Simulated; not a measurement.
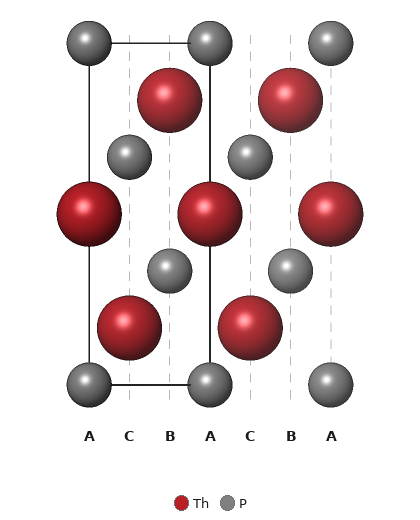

The picture looks along a close-packed row of the hexagonal mesh; [111] points upwards. The dashed lines mark the three columns A (0, 0), B (1/3, 2/3) and C (2/3, 1/3). The box is the hexagonal cell of the face-centred cubic lattice. The sequence starts with the first layer at or above the cell's origin.

ThP: the geometry relaxed with the program, DFT, PBE, all-electron LAPW, scalar-relativistic.

Read off the stacking sequence over one period.

P(A) – Th(C) – P(B) – Th(A) – P(C) – Th(B) (six layers in 10.15 Å).

How are the P layers alone stacked?

P layers alone: ABC, the cubic close-packed type.

Which positions between or in the P layers do the other atoms fill?

Th: three octahedral sites in each hexagonal cell.

The run behind this (2 atoms in its input) took 37 s (wall time) on one thread (processor not recorded). The program was a development build.
